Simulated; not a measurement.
Geometry relaxation, with input and output: C7H2 (part 1 of 2)

C7H2 (slab, 36 atoms in the cell), computed with DFT PBE, scalar-relativistic, plane waves, PAW, no spin polarisation.

The structure derives from an entry of the Crystallography Open Database. The input holds or restrains some coordinates.

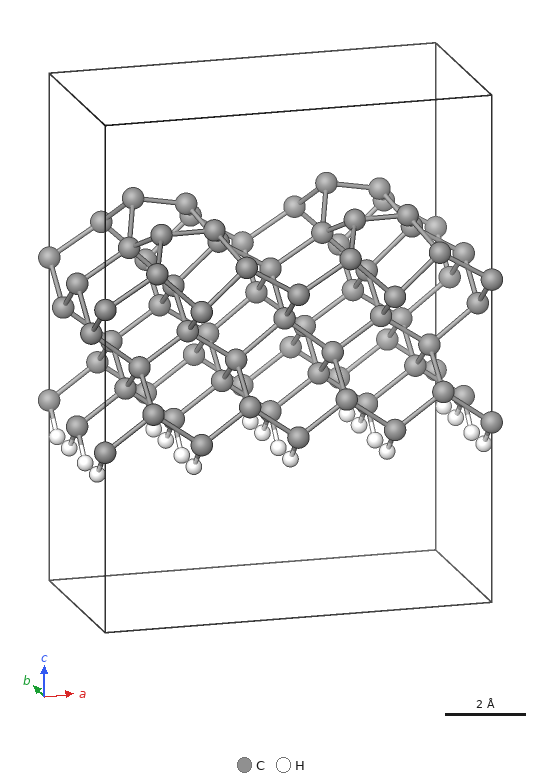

Fig. 1: The structure as given in the input (ball-and-stick view of the 2 × 1 repeat of the cell, with the vacuum cut short, seen slightly off an axis). An atom can appear more than once, as a periodic image.

### Summary

```json
{"quantity": "outcome", "value": "converged under the restraints of the input"}
{"quantity": "electrons treated", "value": "120"}
{"quantity": "free energy", "value": "−7135.2699 eV"}
{"quantity": "vacuum level above the Fermi level, top face", "value": "5.21 eV"}
{"quantity": "vacuum level above the Fermi level, bottom face", "value": "1.38 eV"}
{"quantity": "Fermi energy", "value": "2.706 eV"}
{"quantity": "gap on the k-point mesh", "value": "1.20 eV"}
{"quantity": "final volume", "value": "481.13 Å³"}
{"quantity": "vacuum level above the Fermi level (upper face)", "value": "5.21 eV"}
{"quantity": "largest force (length of the vector) at the end, held atoms and coordinates included", "value": "3.667 eV/Å"}
{"quantity": "hardware", "value": "4 threads of AMD EPYC (Zen 5), 16 GiB of memory available, shared host"}
{"quantity": "wall time", "value": "19 s (CPU time 71 s)"}
{"quantity": "peak memory", "value": "1.3 GiB"}
```

### The input
```yaml
crystal:
  lattice:
    - [5.0508284795, 0.0, 0.0]
    - [0.0, 5.0508284795, 0.0]
    - [0.0, 0.0, 18.8596184069]
  atoms:
    - { symbol: C, position: [0.5, 0.5, 0.2466861049] }
    - { symbol: C, position: [0.5, 0.0, 0.2466861049] }
    - { symbol: C, position: [0.0, 0.5, 0.2466861049] }
    - { symbol: C, position: [0.0, 0.0, 0.2466861049] }
    - { symbol: C, position: [0.75, 0.5, 0.294028991] }
    - { symbol: C, position: [0.75, 0.0, 0.294028991] }
    - { symbol: C, position: [0.25, 0.5, 0.294028991] }
    - { symbol: C, position: [0.25, 0.0, 0.294028991] }
    - { symbol: C, position: [0.75, 0.75, 0.3413718772] }
    - { symbol: C, position: [0.75, 0.25, 0.3413718772] }
    - { symbol: C, position: [0.25, 0.75, 0.3413718772] }
    - { symbol: C, position: [0.25, 0.25, 0.3413718772] }
    - { symbol: C, position: [0.0003571165, 0.75, 0.3931693442] }
    - { symbol: C, position: [0.0007922086, 0.25, 0.3933463281] }
    - { symbol: C, position: [0.4996450619, 0.75, 0.3857806771] }
    - { symbol: C, position: [0.4998132106, 0.25, 0.3861467084] }
    - { symbol: C, position: [0.0007907643, -0.0010035831, 0.444090482] }
    - { symbol: C, position: [0.0007907643, 0.5010035831, 0.444090482] }
    - { symbol: C, position: [0.4990468385, -0.0021131538, 0.4308861519] }
    - { symbol: C, position: [0.4990468385, 0.5021131538, 0.4308861519] }
    - { symbol: C, position: [0.2692776822, -0.0020421604, 0.4879441351] }
    - { symbol: C, position: [0.2692776822, 0.5020421604, 0.4879441351] }
    - { symbol: C, position: [0.7323924905, -0.0006277981, 0.4869574738] }
    - { symbol: C, position: [0.7323924905, 0.5006277981, 0.4869574738] }
    - { symbol: C, position: [0.3642811646, 0.25, 0.5219339643] }
    - { symbol: C, position: [0.3624887015, 0.75, 0.5366744534] }
    - { symbol: C, position: [0.6375816351, 0.25, 0.5226868586] }
    - { symbol: C, position: [0.6366058764, 0.75, 0.5232460853] }
    - { symbol: H, position: [0.5, 0.642297379, 0.2067119476] }
    - { symbol: H, position: [0.5, 0.357702621, 0.2067119476] }
    - { symbol: H, position: [0.5, 0.142297379, 0.2067119476] }
    - { symbol: H, position: [0.5, -0.142297379, 0.2067119476] }
    - { symbol: H, position: [0.0, 0.3577812996, 0.2066501452] }
    - { symbol: H, position: [0.0, 0.6422187004, 0.2066501452] }
    - { symbol: H, position: [0.0, -0.1422187004, 0.2066501452] }
    - { symbol: H, position: [0.0, 0.1422187004, 0.2066501452] }
basis:
  ecutwfc: 420
kpoints:
  mp_grid: { grid: [5, 5, 1] }
hamiltonian:
  xc: pbe
scf:
  occupations: { method: gaussian, width: 0.05 }
output:
  forces: true
  eigenvalues: true
relax:
  adjacent_minimum: "off"
  f_tol: 0.03
  max_steps: 30
  constraints:
    - { sites: [0, 1, 2, 3, 4, 5, 6, 7, 8, 9, 10, 11, 28, 29, 30, 31, 32, 33, 34, 35] }
    - { sites: [24, 25], fix: z }
efield:
  axis: 3
  dipole_correction: true
  ramp_width: 0.04
```

Launched with:
```bash
dft run input.yaml --threads 4 --pin off --max-ram 12288MiB --backend cpu --events-out ev --progress --plain --runs-dir out
```

### The program's output
```
Engine: dft, x86_64-unknown-linux-gnu
Pseudopotentials: kind: paw
Pseudopotential: C, paw, valence charge 4, recommended cutoff 420 eV (normal), C.paw
Pseudopotential: H, paw, valence charge 1, recommended cutoff 420 eV (normal), H.paw
Functional definition: PBE
  parameter kappa = 0.804
  parameter beta = 0.06672455060314922
  exchange = pbe_x(kappa = kappa, mu = beta*pi^2/3)
  correlation = pbe_c(beta = beta)
Crystal: 36 atoms, lattice volume = 481.125 Å³
Basis set: ecut = 420 eV, 9419 PW (Γ), exchange–correlation on 72×72×256 points (8 copies of the dense FFT grid, shifted against one another)
Bands: 96, of which v1, the nominal top of the filled ones, is band 60 counted from 1 (59 counted from 0)
Symmetry: 2 space group operations
Space group: Pm (ITA 6), of the structure as read, at distance tolerance 7.8e-5 Å
k-points: 9 of 25 (time reversal used)
Non-local potential: C, projectors of the file, l = 0: 2, l = 1: 2, l = 2: 1
Non-local potential: H, projectors of the file, l = 0: 2, l = 1: 1
PAW form: soft (Blöchl's): semilocal exchange-correlation on the pseudo side does not see the compensation charge
PAW one-centre angular grid: C, 110 points (default); XC on 64 Gauss nodes
PAW one-centre angular grid: H, 110 points (default); XC on 64 Gauss nodes
Initial density: superposition of atomic densities (neutral atoms: chi_scale 0, normalization atom), corrected by the library's trained network
Initial wavefunctions: pseudopotential atomic-orbital guess
Functional: x = pbe(κ = 0.804, μ = 0.2195149727645171), c = pbe(β = 0.06672455060314922)
SCF iter   1: F=—  HF=-7135.507217 eV  |F-HF|=—  |Δ(HF+E_count)|=         —  Δρ=1.14e-2  dr2=1.49e0  ethr=1.77e-3  p=-0.297 e·Å  D=-1.12e-1 V/Å  ΔV_dip=2.11 eV  dr2_dipole=6.81e-2  V_vac-E_F(+/−)=4.49/2.37 eV  ⟨swp⟩=8.6  Hψ=5120  notcnv=0  defer=178
efield: sawtooth ramp at fractional position 0.8517 (placed from the atoms, in the widest stretch of the axis that holds none; the zero of the levels goes with the place), width 0.0400; the density the first Hamiltonian is built on has a dipole p = -0.297 e·Å; the dipole correction subtracts the counter field D = -1.12e-1 V/Å, which shifts the + side's vacuum level by +2.11 eV against the − side's; the planar-averaged density in the ramp window peaks in size at 1.6e-4 e/Å³
preconditioner: auto → Resta (q_TF=auto, 2.165 Å⁻¹)  ε∞=2.5  [insulator: Δε(μ)=0.784 eV  Ē_g=15.229 eV  σ=0.050 eV  W_gap=1.00  n_scr=84 (ndim 8)  ℏωp=18.5 eV  f_vac=0.541  D(μ)=0.00/eV (n_scr^D=0)  ε∞_Penn≈2.5  vacuum switching on, ρ_ref=1.7e-2 e/Å³]
SCF iter   2: F=—  HF=-7135.268129 eV  |F-HF|=—  |Δ(HF+E_count)|=   2.39e-1  Δρ=7.33e-3  dr2=3.70e-1  ethr=1.24e-3  p=-0.477 e·Å  D=-1.79e-1 V/Å  ΔV_dip=3.38 eV  dr2_dipole=8.76e-3  V_vac-E_F(+/−)=5.23/1.85 eV  ⟨swp⟩=2.3  Hψ=1233  notcnv=0  defer=282
SCF iter   3: F=—  HF=-7135.223761 eV  |F-HF|=—  |Δ(HF+E_count)|=   4.44e-2  Δρ=3.33e-3  dr2=5.82e-2  ethr=3.09e-4  p=-0.458 e·Å  D=-1.72e-1 V/Å  ΔV_dip=3.25 eV  dr2_dipole=3.85e-3  V_vac-E_F(+/−)=5.09/1.84 eV  ⟨swp⟩=2.1  Hψ=1189  notcnv=0  defer=282
SCF iter   4: F=—  HF=-7135.218916 eV  |F-HF|=—  |Δ(HF+E_count)|=   4.84e-3  Δρ=1.55e-3  dr2=1.04e-2  ethr=4.85e-5  p=-0.500 e·Å  D=-1.88e-1 V/Å  ΔV_dip=3.55 eV  dr2_dipole=6.23e-4  V_vac-E_F(+/−)=5.18/1.63 eV  ⟨swp⟩=2.0  Hψ=1069  notcnv=0  defer=282
SCF iter   5: F=—  HF=-7135.220077 eV  |F-HF|=—  |Δ(HF+E_count)|=   1.16e-3  Δρ=5.30e-4  dr2=1.58e-3  ethr=8.63e-6  p=-0.533 e·Å  D=-2.00e-1 V/Å  ΔV_dip=3.78 eV  dr2_dipole=1.40e-6  V_vac-E_F(+/−)=5.24/1.46 eV  ⟨swp⟩=2.2  Hψ=1090  notcnv=0  defer=282
SCF iter   6: F=—  HF=-7135.220166 eV  |F-HF|=—  |Δ(HF+E_count)|=   8.92e-5  Δρ=2.09e-4  dr2=1.80e-4  ethr=1.32e-6  p=-0.540 e·Å  D=-2.03e-1 V/Å  ΔV_dip=3.83 eV  dr2_dipole=2.27e-6  V_vac-E_F(+/−)=5.25/1.43 eV  ⟨swp⟩=2.2  Hψ=1340  notcnv=0  defer=282
SCF iter   7: F=—  HF=-7135.220192 eV  |F-HF|=—  |Δ(HF+E_count)|=   2.55e-5  Δρ=8.76e-5  dr2=3.06e-5  ethr=1.50e-7  p=-0.542 e·Å  D=-2.04e-1 V/Å  ΔV_dip=3.84 eV  dr2_dipole=2.50e-6  V_vac-E_F(+/−)=5.26/1.41 eV  ⟨swp⟩=2.0  Hψ=1054  notcnv=0  defer=282
SCF iter   8: F=-7135.220197 eV  HF=-7135.220197 eV  |F-HF|=3.52e-7  |Δ(HF+E_count)|=   5.15e-6  Δρ=2.05e-5  dr2=1.84e-6  ethr=1.87e-8  p=-0.543 e·Å  D=-2.04e-1 V/Å  ΔV_dip=3.85 eV  dr2_dipole=1.63e-7  V_vac-E_F(+/−)=5.26/1.41 eV  ⟨swp⟩=28.8  Hψ=7411  notcnv=0
SCF 1 converged in 8 iterations: F = -7135.220197 eV  dr2 = 1.84e-6
  greatest PAW one-centre occupation: 0.670 electrons in one spin orbital (limit 2), on the C atom at site 1 (counted from 0), in its partial waves of l = 0
relax step   1: F+E_penalty+E_count = -7135.22019718 eV  Δ(F+E_penalty+E_count) = +0.000e0 eV  max|allowed force component| = 8.117e-1 eV/Å  Δτ_max = 0.0000 Å  (8 SCF iters, dr2 threshold 2.25e-5 eV, accepted)
Initial density: handed on by an earlier stage of this run
Initial wavefunctions: those handed on with the density
iter 1 solved again at ethr=1.30e-5 eV; its pass at ethr=3.10e-3 eV (dr2=1.56e-2 eV) is discarded
SCF iter   1: F=—  HF=-7135.265670 eV  |F-HF|=—  |Δ(HF+E_count)|=         —  Δρ=2.24e-3  dr2=1.54e-2  ethr=1.30e-5  p=-0.543 e·Å  D=-2.04e-1 V/Å  ΔV_dip=3.85 eV  dr2_dipole=2.21e-4  V_vac-E_F(+/−)=5.25/1.40 eV  ⟨swp⟩=2.0  Hψ=2497  notcnv=0  defer=271
efield: sawtooth ramp at fractional position 0.8517 (handed on by an earlier solve), width 0.0400; the density the first Hamiltonian is built on has a dipole p = -0.543 e·Å; the dipole correction subtracts the counter field D = -2.04e-1 V/Å, which shifts the + side's vacuum level by +3.85 eV against the − side's; the planar-averaged density in the ramp window peaks in size at 4.1e-6 e/Å³
preconditioner: auto → Resta (q_TF=auto, 2.165 Å⁻¹)  ε∞=2.5  [insulator: Δε(μ)=1.162 eV  Ē_g=15.289 eV  σ=0.050 eV  W_gap=1.00  n_scr=84 (ndim 8)  ℏωp=18.5 eV  f_vac=0.547  D(μ)=0.00/eV (n_scr^D=0)  ε∞_Penn≈2.5  vacuum switching on, ρ_ref=1.7e-2 e/Å³]
SCF iter   2: F=—  HF=-7135.262841 eV  |F-HF|=—  |Δ(HF+E_count)|=   2.83e-3  Δρ=9.73e-4  dr2=2.92e-3  ethr=1.29e-5  p=-0.550 e·Å  D=-2.07e-1 V/Å  ΔV_dip=3.90 eV  dr2_dipole=2.29e-4  V_vac-E_F(+/−)=5.27/1.37 eV  ⟨swp⟩=2.0  Hψ=896  notcnv=0  defer=271
SCF iter   3: F=—  HF=-7135.262469 eV  |F-HF|=—  |Δ(HF+E_count)|=   3.72e-4  Δρ=5.49e-4  dr2=9.64e-4  ethr=2.44e-6  p=-0.542 e·Å  D=-2.04e-1 V/Å  ΔV_dip=3.84 eV  dr2_dipole=1.01e-5  V_vac-E_F(+/−)=5.24/1.39 eV  ⟨swp⟩=2.0  Hψ=1027  notcnv=0  defer=271
SCF iter   4: F=—  HF=-7135.262385 eV  |F-HF|=—  |Δ(HF+E_count)|=   8.39e-5  Δρ=2.01e-4  dr2=2.38e-4  ethr=8.03e-7  p=-0.541 e·Å  D=-2.04e-1 V/Å  ΔV_dip=3.84 eV  dr2_dipole=5.02e-7  V_vac-E_F(+/−)=5.23/1.39 eV  ⟨swp⟩=2.0  Hψ=1056  notcnv=0  defer=271
SCF iter   5: F=-7135.262348 eV  HF=-7135.262356 eV  |F-HF|=7.88e-6  |Δ(HF+E_count)|=   2.88e-5  Δρ=5.52e-5  dr2=1.46e-5  ethr=3.43e-8  p=-0.542 e·Å  D=-2.04e-1 V/Å  ΔV_dip=3.84 eV  dr2_dipole=7.05e-7  V_vac-E_F(+/−)=5.23/1.39 eV  ⟨swp⟩=17.6  Hψ=6125  notcnv=0
SCF 2 converged in 5 iterations: F = -7135.262348 eV  dr2 = 1.46e-5
relax step   2: F+E_penalty+E_count = -7135.26234849 eV  Δ(F+E_penalty+E_count) = -4.215e-2 eV  max|allowed force component| = 3.378e-1 eV/Å  Δτ_max = 0.0232 Å  (5 SCF iters, dr2 threshold 4.12e-5 eV, accepted)
SCF iter   1: F=—  HF=-7135.271545 eV  |F-HF|=—  |Δ(HF+E_count)|=         —  Δρ=1.42e-3  dr2=7.44e-3  ethr=3.86e-5  p=-0.542 e·Å  D=-2.04e-1 V/Å  ΔV_dip=3.84 eV  dr2_dipole=4.05e-5  V_vac-E_F(+/−)=5.23/1.39 eV  ⟨swp⟩=2.0  Hψ=1640  notcnv=0  defer=263
efield: sawtooth ramp at fractional position 0.8517 (handed on by an earlier solve), width 0.0400; the density the first Hamiltonian is built on has a dipole p = -0.542 e·Å; the dipole correction subtracts the counter field D = -2.04e-1 V/Å, which shifts the + side's vacuum level by +3.84 eV against the − side's; the planar-averaged density in the ramp window peaks in size at 4.3e-6 e/Å³
preconditioner: auto → Resta (q_TF=auto, 2.165 Å⁻¹)  ε∞=2.5  [insulator: Δε(μ)=1.187 eV  Ē_g=15.277 eV  σ=0.050 eV  W_gap=1.00  n_scr=84 (ndim 8)  ℏωp=18.5 eV  f_vac=0.547  D(μ)=0.00/eV (n_scr^D=0)  ε∞_Penn≈2.5  vacuum switching on, ρ_ref=1.7e-2 e/Å³]
SCF iter   2: F=—  HF=-7135.270326 eV  |F-HF|=—  |Δ(HF+E_count)|=   1.22e-3  Δρ=7.05e-4  dr2=2.30e-3  ethr=6.20e-6  p=-0.544 e·Å  D=-2.05e-1 V/Å  ΔV_dip=3.86 eV  dr2_dipole=5.30e-5  V_vac-E_F(+/−)=5.23/1.37 eV  ⟨swp⟩=2.0  Hψ=1331  notcnv=0  defer=263
SCF iter   3: F=—  HF=-7135.269768 eV  |F-HF|=—  |Δ(HF+E_count)|=   5.58e-4  Δρ=4.05e-4  dr2=6.25e-4  ethr=1.92e-6  p=-0.541 e·Å  D=-2.04e-1 V/Å  ΔV_dip=3.84 eV  dr2_dipole=6.49e-6  V_vac-E_F(+/−)=5.22/1.38 eV  ⟨swp⟩=2.0  Hψ=1026  notcnv=0  defer=263
SCF iter   4: F=—  HF=-7135.269707 eV  |F-HF|=—  |Δ(HF+E_count)|=   6.06e-5  Δρ=2.07e-4  dr2=1.59e-4  ethr=5.21e-7  p=-0.539 e·Å  D=-2.03e-1 V/Å  ΔV_dip=3.82 eV  dr2_dipole=8.66e-6  V_vac-E_F(+/−)=5.21/1.39 eV  ⟨swp⟩=2.2  Hψ=933  notcnv=0  defer=263
SCF iter   5: F=—  HF=-7135.269686 eV  |F-HF|=—  |Δ(HF+E_count)|=   2.10e-5  Δρ=5.99e-5  dr2=9.72e-6  ethr=1.33e-7  p=-0.539 e·Å  D=-2.03e-1 V/Å  ΔV_dip=3.83 eV  dr2_dipole=7.84e-11  V_vac-E_F(+/−)=5.21/1.38 eV  ⟨swp⟩=2.1  Hψ=942  notcnv=0  defer=263
SCF iter   6: F=-7135.269687 eV  HF=-7135.269687 eV  |F-HF|=1.43e-7  |Δ(HF+E_count)|=   6.79e-7  Δρ=1.94e-5  dr2=1.34e-6  ethr=5.94e-9  p=-0.539 e·Å  D=-2.03e-1 V/Å  ΔV_dip=3.83 eV  dr2_dipole=2.72e-9  V_vac-E_F(+/−)=5.21/1.38 eV  ⟨swp⟩=17.2  Hψ=5674  notcnv=0
SCF 3 converged in 6 iterations: F = -7135.269687 eV  dr2 = 1.34e-6
relax step   3: F+E_penalty+E_count = -7135.26968665 eV  Δ(F+E_penalty+E_count) = -7.338e-3 eV  max|allowed force component| = 4.619e-2 eV/Å  Δτ_max = 0.0143 Å  (6 SCF iters, dr2 threshold 7.13e-6 eV, accepted)
SCF iter   1: F=—  HF=-7135.270198 eV  |F-HF|=—  |Δ(HF+E_count)|=         —  Δρ=1.83e-4  dr2=1.29e-4  ethr=1.07e-6  p=-0.539 e·Å  D=-2.03e-1 V/Å  ΔV_dip=3.83 eV  dr2_dipole=1.58e-8  V_vac-E_F(+/−)=5.21/1.38 eV  ⟨swp⟩=2.0  Hψ=1542  notcnv=0
efield: sawtooth ramp at fractional position 0.8517 (handed on by an earlier solve), width 0.0400; the density the first Hamiltonian is built on has a dipole p = -0.539 e·Å; the dipole correction subtracts the counter field D = -2.03e-1 V/Å, which shifts the + side's vacuum level by +3.83 eV against the − side's; the planar-averaged density in the ramp window peaks in size at 4.3e-6 e/Å³
preconditioner: auto → Resta (q_TF=auto, 2.165 Å⁻¹)  ε∞=2.5  [insulator: Δε(μ)=1.199 eV  Ē_g=15.274 eV  σ=0.050 eV  W_gap=1.00  n_scr=84 (ndim 8)  ℏωp=18.5 eV  f_vac=0.547  D(μ)=0.00/eV (n_scr^D=0)  ε∞_Penn≈2.5  vacuum switching on, ρ_ref=1.7e-2 e/Å³]
SCF iter   2: F=—  HF=-7135.270176 eV  |F-HF|=—  |Δ(HF+E_count)|=   2.13e-5  Δρ=9.46e-5  dr2=3.86e-5  ethr=1.07e-7  p=-0.539 e·Å  D=-2.03e-1 V/Å  ΔV_dip=3.83 eV  dr2_dipole=1.58e-7  V_vac-E_F(+/−)=5.21/1.38 eV  ⟨swp⟩=2.0  Hψ=1348  notcnv=0
SCF iter   3: F=—  HF=-7135.269898 eV  |F-HF|=—  |Δ(HF+E_count)|=   2.78e-4  Δρ=5.79e-5  dr2=1.47e-5  ethr=3.21e-8  p=-0.539 e·Å  D=-2.03e-1 V/Å  ΔV_dip=3.83 eV  dr2_dipole=4.66e-8  V_vac-E_F(+/−)=5.21/1.38 eV  ⟨swp⟩=2.0  Hψ=1023  notcnv=0
SCF iter   4: F=—  HF=-7135.269896 eV  |F-HF|=—  |Δ(HF+E_count)|=   1.93e-6  Δρ=1.49e-5  dr2=6.21e-7  ethr=1.23e-8  p=-0.539 e·Å  D=-2.03e-1 V/Å  ΔV_dip=3.83 eV  dr2_dipole=4.87e-9  V_vac-E_F(+/−)=5.21/1.38 eV  ⟨swp⟩=2.0  Hψ=940  notcnv=0
SCF iter   5: F=—  HF=-7135.269896 eV  |F-HF|=—  |Δ(HF+E_count)|=   2.81e-8  Δρ=5.20e-6  dr2=1.17e-7  ethr=5.17e-10  p=-0.539 e·Å  D=-2.03e-1 V/Å  ΔV_dip=3.83 eV  dr2_dipole=1.03e-9  V_vac-E_F(+/−)=5.21/1.38 eV  ⟨swp⟩=2.0  Hψ=1112  notcnv=0
SCF iter   6: F=-7135.269896 eV  HF=-7135.269896 eV  |F-HF|=2.49e-9  |Δ(HF+E_count)|=   4.43e-9  Δρ=2.10e-6  dr2=1.62e-8  ethr=8.33e-11  p=-0.539 e·Å  D=-2.03e-1 V/Å  ΔV_dip=3.83 eV  dr2_dipole=1.09e-10  V_vac-E_F(+/−)=5.21/1.38 eV  ⟨swp⟩=12.3  Hψ=4323  notcnv=0
SCF 4 converged in 6 iterations: F = -7135.269896 eV  dr2 = 1.62e-8
relax step   4: F+E_penalty+E_count = -7135.26989629 eV  Δ(F+E_penalty+E_count) = -2.096e-4 eV  max|allowed force component| = 9.157e-3 eV/Å  Δτ_max = 0.0016 Å  (6 SCF iters, accepted)
```

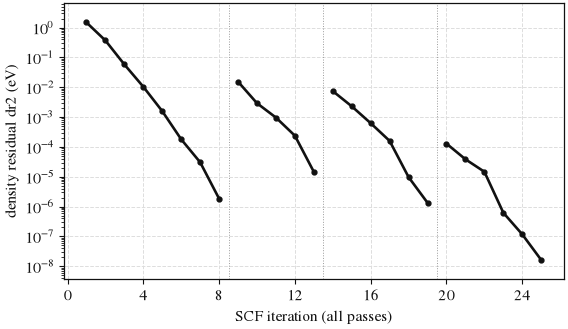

Fig. 2: Convergence of the self-consistent field: density residual dr2 against the SCF iteration. The dotted lines part the SCF passes of the relaxation: geometry steps, rejected trials and re-solves on a re-selected basis. The passes take 8, 5, 6 and 6 iterations.

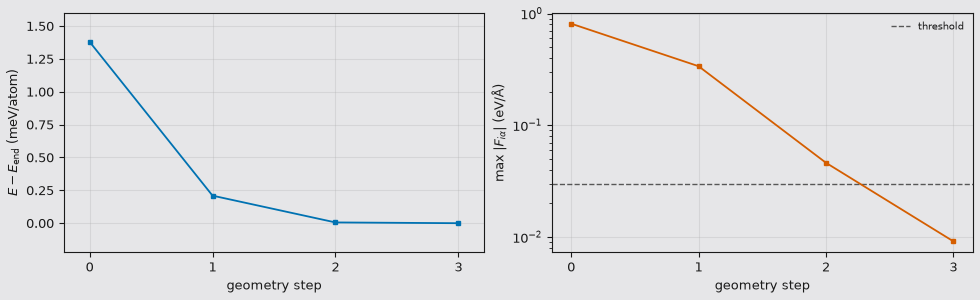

Fig. 3: Progress of the restrained relaxation, step by step (the first geometry is step 0 here and step 1 in the log).

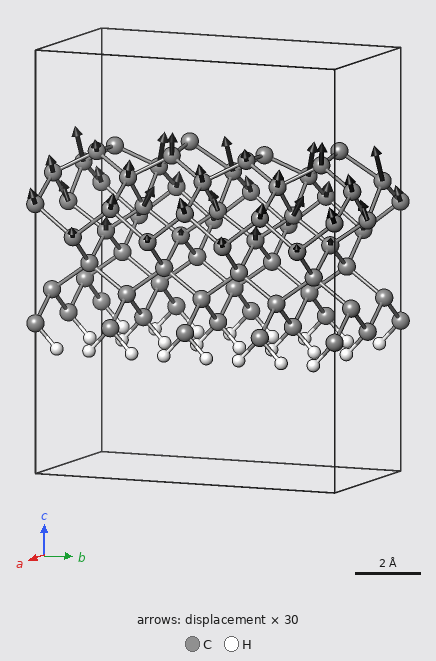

Fig. 4: The starting structure with the displacements as black arrows, magnified 30 times (ball-and-stick view of the 1 × 2 repeat of the cell, with the vacuum cut short, seen slightly off an axis). Over 3 geometry steps the energy falls by 1.4 meV per atom. The largest force component left free by the constraints goes from 0.81 to 0.0092 eV/Å. The largest moves, 0.038 Å, are those of C21 and C22. H stays in place. The lattice vectors keep their values. Distances before and after: C21–C26 1.623 → 1.595 Å, C16–C19 1.528 → 1.539 Å, C10–C14 1.602 → 1.611 Å, C10–C16 1.520 → 1.529 Å. Among the angles that change: C21–C25–C22 115.7° → 117.9°. (Atoms are counted from 1 in the order of the input.)

```
SCF converged after 6 iterations
Free energy (F): -7135.269896 eV
Harris-Foulkes:  -7135.269896 eV  (|F-HF|=2.49e-9)
Internal energy: -7135.269896 eV  (E = F + TS)
E sigma→0 (E₀):  -7135.269896 eV
Fermi energy:    2.705592 eV
Dipole field:    D = -0.202894 V/Å  (p = -0.539469 e·Å, saw-weighted, corrected)
Work function:   Φ+ = 5.2100 eV   Φ− = 1.3837 eV
Levels:          The Fermi level and band energies are counted from a zero that moves with the ramp; work functions are not
```
